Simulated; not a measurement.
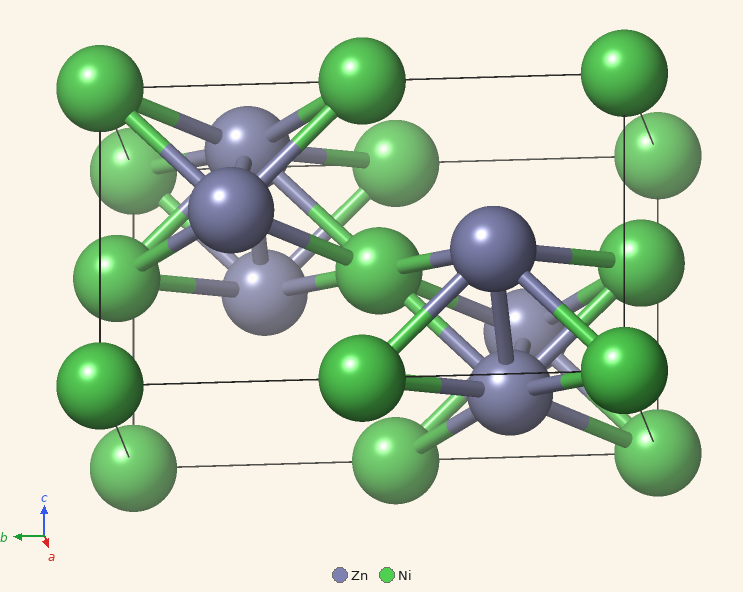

Shown here is a ball-and-stick view of the crystal, taken from a general direction. The lines enclose the conventional unit cell; boundary atoms appear with their images.

- The compound is ZnNi.
- Its lattice is body-centred orthorhombic, its space group Imma (No. 74).
- Cell content 4 Zn, 4 Ni; Z = 4.
- Numbers of contacts at bonding distance: Zn 8 and Ni 6. Some metal-metal contacts may not be counted.

Provenance: a structure as deposited in the Crystallography Open Database. The cell was then strained or its atoms displaced on purpose. It was run through an electronic-structure code as a DFT input.

At this level of theory the cell isn't at rest (compressed, at 10 GPa and force components up to 2.4 eV/Å), so its distances can differ from those at equilibrium, the more so the softer the solid.

Cost: the PBE single point behind this (4 atoms in its input) took 97 s of wall time on 2 threads of Arm Neoverse N1, with a peak memory of 1.2 GiB. The host was shared with other jobs. The program was a development build.
